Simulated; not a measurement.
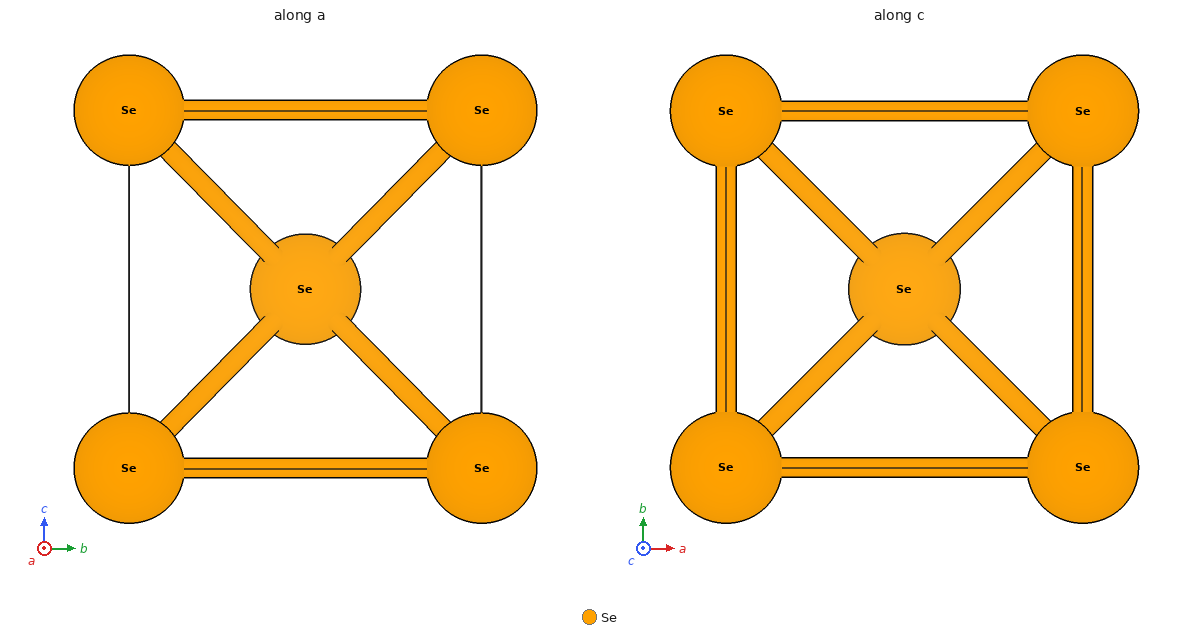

The figure gives a ball-and-stick picture of the atoms, viewed along the a axis and along the c axis. Thin lines show the drawn cell (a repeat of the simulation cell), with boundary atoms drawn in all their periodic places.

Se, a = 3.36 Å, b = 3.36 Å, c = 3.41 Å, α = 90.00°, β = 90.00°, γ = 90.00°.

Run with an electronic-structure code, DFT LDA, scalar-relativistic, plane waves, PAW and these settings: a kinetic-energy cutoff of 420 eV, k-points about 0.13 Å⁻¹ apart, Gaussian smearing of 0.15 eV, no spin polarisation.

What does the calculation say: metal or gapped?

No gap: in this calculation bands cross the Fermi level.

Would the cell expand or shrink if it could?

The computed pressure is -1.1 GPa (stretched: it would shrink). The stress isn't hydrostatic: its largest component is 1.9 GPa in size.

The structure comes from a structure listed in the Materials Project. The cell was then strained or its atoms displaced on purpose. An electronic-structure calculation with the program was run on it.

The LDA single point behind this took 8.3 s of wall time on one thread (processor not recorded). Launch command: `dft run input.yaml --threads 1 --pin off --max-ram 1228MiB --backend cpu --events-out ev --progress --plain --runs-dir out`. The program was a development build.
